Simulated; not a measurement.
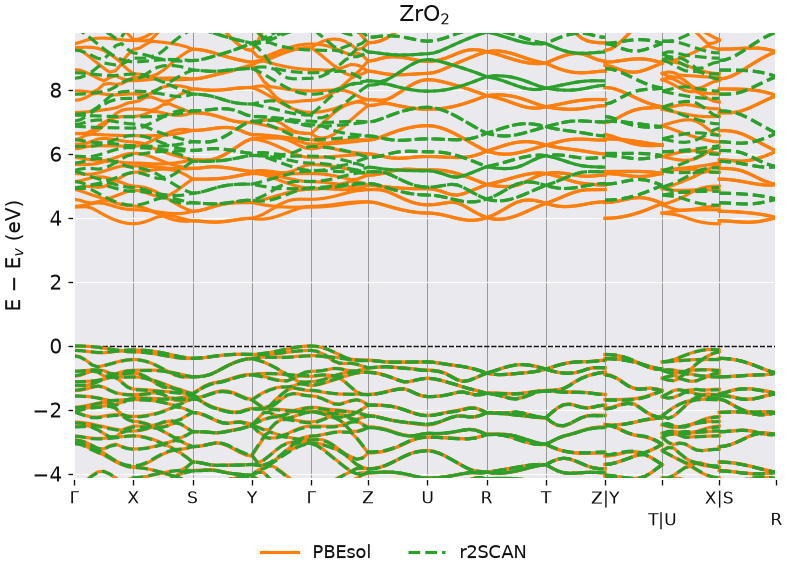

Band structures of ZrO2, space group Pca2_1, 12 atoms in the cell (a = 5.26 Å, b = 5.07 Å, c = 5.08 Å, α = 90.00°, β = 90.00°, γ = 90.00°), by two methods on the same cell. Each is counted from its own valence-band top.

> What changes from one method to the other?

PBEsol gives a gap of 3.82 eV along the path and r2SCAN gives a gap of 4.40 eV along the path. Over the top 3 filled bands the two differ by under 0.01 eV on average.

Settings. PBEsol: built-in PAW, no spin polarisation, no spin-orbit coupling, 5×5×5 k mesh, 420 eV cutoff, Fermi-Dirac smearing of 0.05 eV. r2SCAN: built-in PAW, no spin polarisation, no spin-orbit coupling, 5×5×5 k mesh, 500 eV cutoff, Fermi-Dirac smearing of 0.05 eV.

In reduced coordinates of the cell that was run, X is (0, 0.5, 0), S is (0, 0.5, 0.5), Y is (0, 0, 0.5), Z is (0.5, 0, 0), U is (0.5, 0.5, 0), R is (0.5, 0.5, 0.5) and T is (0.5, 0, 0.5). The PAW data sets were made with another functional. LDA, GGA and most meta-GGA functionals understate gaps. The usual form of ZrO2 is monoclinic.

Wall times with 12 atoms in the input: PBEsol band structure, 35 s; r2SCAN band structure, 45 s. They ran on 4 threads of Intel Xeon at 2.7 GHz. The times give a sense of scale, and aren't a controlled comparison. The hosts were shared, so the times are rough. The program was a development build.
